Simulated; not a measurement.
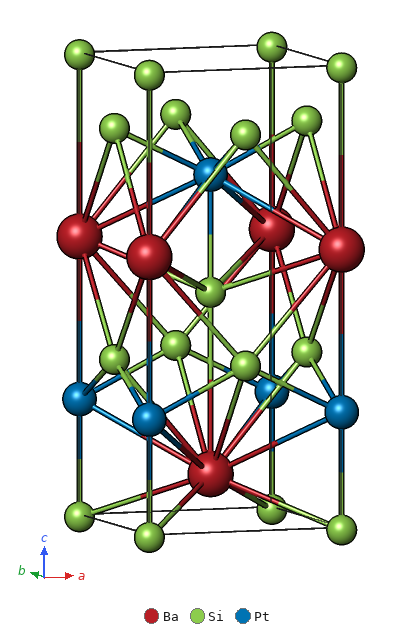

Structure drawing (ball-and-stick), viewed slightly off an axis. The lines enclose the conventional unit cell; boundary atoms appear with their images.

BaSi3Pt, space group I4mm (No. 107), a = 4.440 Å, b = 4.440 Å, c = 10.086 Å, α = 90.00°, β = 90.00°, γ = 90.00°. Starting structure: a structure listed in the Materials Project. Earlier steps of the study may have refined or changed the cell and positions. The program was used for an electronic-structure calculation on it.

This one geometry was computed with an electronic-structure code (DFT, plane waves, PAW) at four levels of theory: PBE, r2SCAN, LDA and PBE with spin-orbit coupling.

Which level gives the highest pressure at this volume, and what does that say about its equilibrium volume?

Highest: PBE (0.0 GPa) and PBE with spin-orbit coupling (-0.2 GPa), which points to the largest equilibrium volume. Lowest, with the smallest volume: LDA (-5.4 GPa). Levels within 0.5 GPa of each other can't be told apart.

How does the band gap change with the level of theory?

All levels give a metal.

Collect the results in a table.

| level | cutoff (eV) | k-mesh of the run's cell | gap (eV) | pressure (GPa) |
| --- | --- | --- | --- | --- |
| PBE | 420 | 12×12×12 | metal | 0.0 |
| r2SCAN | 500 | 12×12×12 | metal | -0.9 |
| LDA | 420 | 12×12×12 | metal | -5.4 |
| PBE with spin-orbit coupling | 420 | 12×12×12 | metal | -0.2 |

Gaps are taken on the k-mesh, the band path or extra points of each run.

Wall times with 5 atoms in the input: LDA single point, 2 min; PBE single point, 2.1 min; r2SCAN single point, 3.2 min; PBE single point with spin-orbit coupling, 3.6 min. They ran on 2 threads of Arm Neoverse V2. The times give a sense of scale, and aren't a controlled comparison. The hosts were shared, so the times are rough. The program was a development build.
